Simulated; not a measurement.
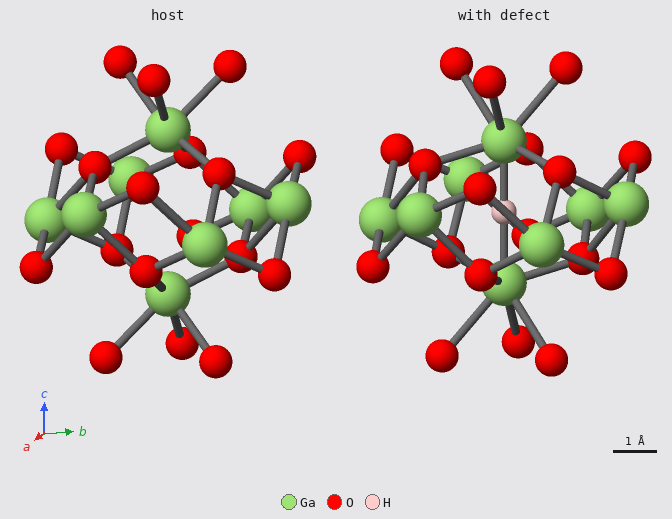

Left: perfect Ga2O3. Right: the same region with one point defect, after relaxing the atoms in a supercell of 40 sites. Style: ball-and-stick. Shown: the atoms within 3.8 Å of one point, slightly off an axis.

Computed with DFT PBE, scalar-relativistic, plane waves, PAW. (plane-wave cutoff 420 eV; k-point mesh 2 × 2 × 2; occupations gaussian; smearing width 0.01 eV; mesh shifted by (0.5, 0.5, 0.5); no spin polarisation) The cell is small and the k-mesh coarse, so the numbers are rough. A uniform background neutralises the charged cell. The axes drawn are those of the host's conventional cell.

**Which defect is it?**

An extra hydrogen atom is put between the host's atoms (an interstitial).

The charge state of the cell is −1.

**What does the relaxation do around it?**

The H atom starts with 2 Ga at 1.96 Å, 6 O at 2.10 Å around its place and ends with 2 Ga at 1.70 Å. Of the host's atoms, a gallium atom moves furthest from its site, by 0.26 Å.

Wall time of the runs, where recorded: PBE single point (40 atoms), 3.1 s on 4 threads of Arm Neoverse V2; PBE relaxation (41 atoms), 27 s on 4 threads of Intel Xeon Platinum 8375C (Ice Lake). Each time covers all that its run computed. The machines were shared, and the program was a development build.
